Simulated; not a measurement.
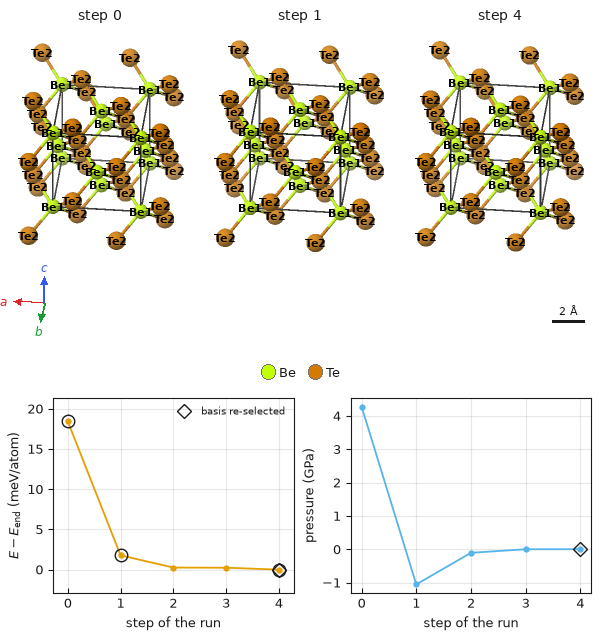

Frames of a relaxation of crystalline BeTe (set up in F-43m), marked on the history of the run. The picture is a ball-and-stick view of the conventional cell (4 times the calculation's cell), seen from a free direction. Lengths and directions refer to the drawn axes.

All numbers below come from DFT PBE, scalar-relativistic, plane waves, PAW.

The input:
```yaml
crystal:
  lattice:
    - [0.0, 2.77, 2.77]
    - [2.77, 0.0, 2.77]
    - [2.77, 2.77, 0.0]
  atoms:
    - { symbol: Be, position: [0.0, 0.0, 0.0] }
    - { symbol: Te, position: [0.25, 0.25, 0.25] }
basis:
  ecutwfc: 420
kpoints:
  mp_grid: { grid: [8, 8, 8] }
hamiltonian:
  xc: pbe
scf:
  occupations: { method: gaussian, width: 0.02 }
output:
  forces: true
  stress: true
  eigenvalues: true
relax:
  adjacent_minimum: "off"
  f_tol: 0.005
  max_steps: 80
  cell: { stress_tol: 0.05 }
```

Launched with:
```bash
dft run input.yaml --threads 1 --pin off --max-ram 2560MiB --backend cpu --events-out ev --progress --plain --runs-dir out
```

What happens along the run?

Answer. Over 3 accepted moves (4 points after the start) the energy falls by 18.4 meV per atom. All forces vanish by symmetry, so only the cell relaxes. Pressure: 4.28 GPa at the start and 0.00 GPa at the end. The SCF was repeated once at an unchanged geometry on a basis and grid sized afresh for the cell, which shifted the energy by 0.2 meV per atom at most. The atoms keep their places relative to the cell (all moves are under 0.005 Å). The volume changes by +6.9 %, with a = b = c 5.540 → 5.664 Å (+2.2 %). Among the contacts that change: Be1–Te2 2.399 → 2.452 Å. The space group stays F-43m (No. 216). The run took 8.4 s on 1 thread of Arm Neoverse V2, on a shared host, peak memory 0.3 GiB. Energy changes below include the shifts from bases selected anew. From step 0 to 1: volume +8.9 %, energy −16.6 meV per atom. From step 1 to 4: volume −1.9 %, energy −1.8 meV per atom.

```json
{"step": "0", "E − E(0), meV/atom": "0.00", "pressure, GPa": "4.28", "volume, Å³/atom": "21.254", "note": ""}
{"step": "1", "E − E(0), meV/atom": "-16.64", "pressure, GPa": "-1.05", "volume, Å³/atom": "23.155", "note": ""}
{"step": "2", "E − E(0), meV/atom": "-18.17", "pressure, GPa": "-0.10", "volume, Å³/atom": "22.753", "note": ""}
{"step": "3", "E − E(0), meV/atom": "-18.19", "pressure, GPa": "0.00", "volume, Å³/atom": "22.710", "note": ""}
{"step": "4", "E − E(0), meV/atom": "-18.42", "pressure, GPa": "0.00", "volume, Å³/atom": "22.710", "note": "same geometry, new basis"}
```
